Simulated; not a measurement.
## A point defect in BaTiO3: an electron-density study

Supercell: a = 8.01 Å, b = 8.01 Å, c = 8.01 Å, α = 89.84°, β = 89.84°, γ = 89.84°.

Theory: DFT PBE, scalar-relativistic, plane waves, PAW.

Core electrons are frozen (PAW), so the maps are meaningful between the atoms, not at the nuclei.

Part 1: The defect

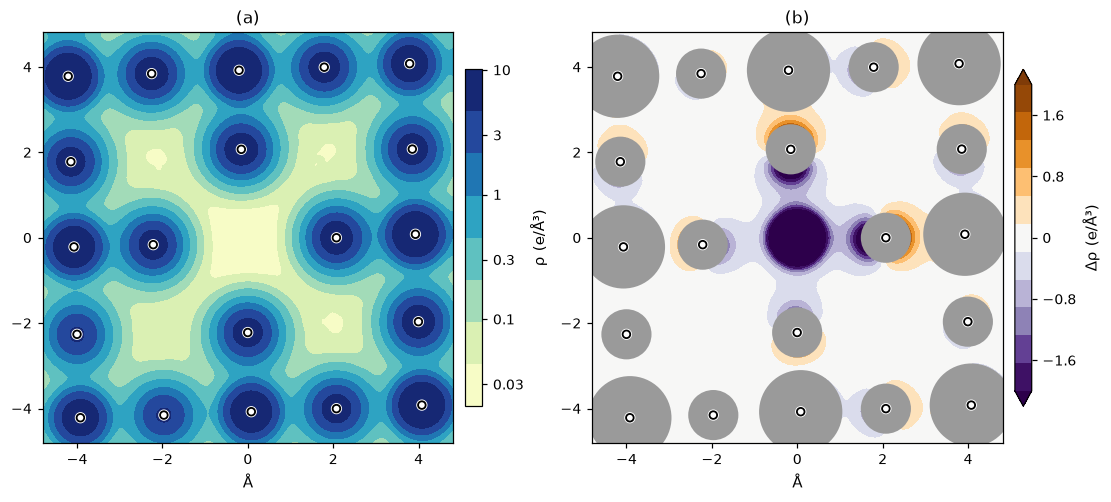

A point defect in BaTiO3, in a 40-site supercell (relaxed): (a) valence pseudo-density and (b) its difference from the perfect crystal, on a plane through the defect site (centre) and two of its neighbours; periodic copies of the defect may show near the edges. Circles mark nuclei; grey discs cover the cores in (b).

Host space group R3m; k mesh 3×3×3, Gaussian smearing of 0.05 eV; spin-polarised. Periodic copies of the defect are only 8.0 Å apart, so its states may overlap. The defect started at one place with small seeded moments; other sites and spin states weren't tried.

Q: Which defect is it: a titanium vacancy, interstitial H or a barium vacancy?

A: A titanium vacancy: the site holds no atom, and the density that its bonds or shells gave is missing. Counted by group (filled d shells left out), the cell holds 4 valence electrons fewer than the perfect one.

Part 2: Spin

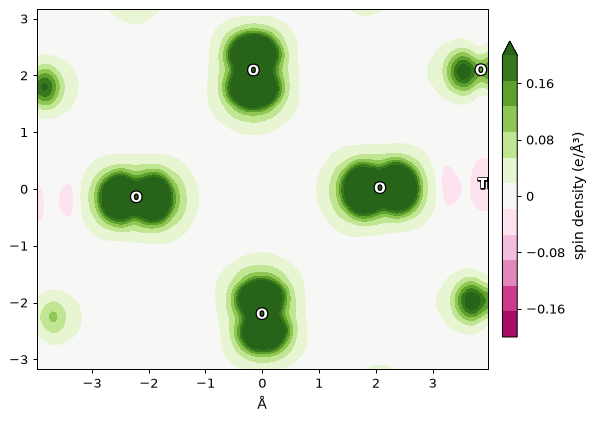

A titanium vacancy in BaTiO3 (40-site supercell, relaxed). Spin density (up less down): a map on a plane through the defect site (centre) and two of its neighbours; periodic copies of the defect may show near the edges.

Q: How large is the moment, and where does it sit?

A: The supercell carries 3.5 μB, not a whole number, so levels are partly filled under the smearing.
- The unpaired spin is partly localised: about 55 % of it stands above the even share that like atoms far from the site hold, and about 65 % lies on the six atoms within 2.3 Å of the site, out of 39. The largest shares are on three O atoms 2.2 Å from the site (35 % together) and three O atoms 2.1 Å from the site (30 % together).
- Shares are sums over atomic cells sized by the Bader volumes.
- The cell has no gap at its Fermi level, so the moment rests on partly filled levels; PBE's spreading of carriers and the small cell can cause this, and an isolated defect may keep a whole moment.
- Semilocal functionals tend to spread such a state over equivalent atoms; it may sit on fewer of them in truth.
- Semilocal functionals spread out holes in oxides and halides, where they can trap themselves on one or two anions.
- The cell has no gap at its Fermi level, and in so small a cell a shallow state also piles up near the site, so this doesn't show a bound level.

Part 3: Changing the charge

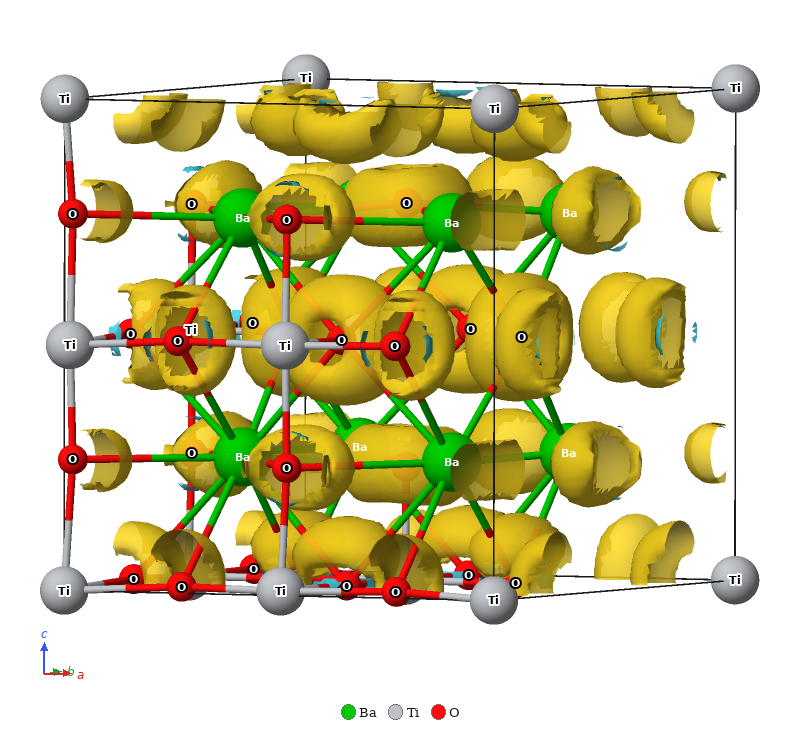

A titanium vacancy in BaTiO3 (40-site supercell, charge −1 at the neutral defect's positions). Change of density from the neutral defect, for each electron added, positive where density is gained: yellow surfaces at +0.003 and cyan ones at −0.003 1/Å³, in the supercell (defect at the centre) seen at an oblique angle (the regions close to the nuclei are left out). Cores are masked to 1.0 Å (Ba), 1.0 Å (Ti) and 0.6 Å (O).

Host space group R3m; k mesh 3×3×3, Gaussian smearing of 0.05 eV; spin-polarised; the charge is compensated by a uniform background, with no correction for the cell's size. Periodic copies of the defect are only 8.0 Å apart, so its states may overlap. The defect started at one place with small seeded moments; other sites and spin states weren't tried.

Q: Does the defect hold the charge?

A: The map is the change of the whole density, so it holds the host's screening as well as the carrier: under 10 % of it stands above the even share that like atoms far from the site hold, and about 20 % lies on the six atoms within 2.3 Å of the site, out of 39. Shares are sums over atomic cells sized by the Bader volumes. The moment goes from 3.5 to 2.9 μB; a value that isn't whole means levels partly filled, by the smearing or over the k-points. The charged cell has no gap at its Fermi level and the moment changes by less than the charge: the charge is exchanged largely with partly filled bands or levels, so in this small cell it isn't a clean charge state of the defect, whatever the isolated defect does. The neutral cell has no gap at its Fermi level: its highest electrons sit in a partly filled band, so moments needn't be whole; PBE's narrow gaps, its spreading of carriers and the small cell can add to this.

Run times: 4 timed runs behind this (inputs of 39 to 40 atoms) needed 21 s to 21 min of wall time each, on 4 threads of Arm Neoverse V1. Launch command: `dft run input.yaml --threads 4 --pin off --max-ram 10240MiB --backend cpu --events-out ev --progress --plain --runs-dir out`. The machines were shared with other jobs. The program was a development build.
